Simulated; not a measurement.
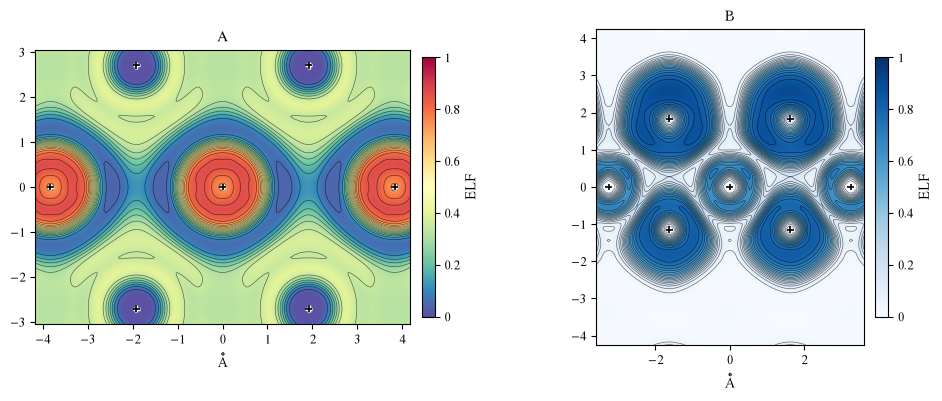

The ELF of 2 systems, each on a plane through atoms (crosses mark nuclei in the plane).

All numbers below come from DFT PBE+D3(BJ), scalar-relativistic, plane waves, PAW.

System 1: TiNCl, the (010) plane of the conventional cell. Space group Pmmn; computed without spin polarisation.

```xyz
6
Lattice="3.2580 0.0000 0.0000 0.0000 3.9370 0.0000 0.0000 0.0000 7.8030" Properties=species:S:1:pos:R:3 pbc="T T T"
Ti    0.0000    1.9685    0.7662
Ti    1.6290    0.0000    7.0368
N     1.6290    1.9685    7.4160
N     0.0000    0.0000    0.3870
Cl    1.6290    1.9685    2.5964
Cl    0.0000    0.0000    5.2066
```

System 2: CaTl, the (110) plane of the conventional cell. Space group Pm-3m; computed without spin polarisation.

Question: Match each panel to its system.

Answer: Panel A is system 2, CaTl: the plane holds Ca and Tl. Ca–Tl (3.31 Å): the ELF is about 0.25 at the midpoint and 0.05 at its lowest between the atoms (no localised pair shows between them). Panel B is system 1, TiNCl: the plane holds Ti, N and Cl. Ti–N (2.00 Å): the ELF peaks at about 0.80 in the valence shell of N, 0.6 Å from its nucleus, and is about 0.30 at the midpoint (no localised pair shows between them).

Wall-clock times: PBE+D3(BJ) cell relaxation (2 atoms), 49 s; PBE+D3(BJ) relaxation (6 atoms), 2 min. They ran on one thread of Intel Xeon at 2.5 GHz (Skylake/Cascade Lake). Each time covers all that its run computed. The hosts were shared with other jobs. The program was a development build.
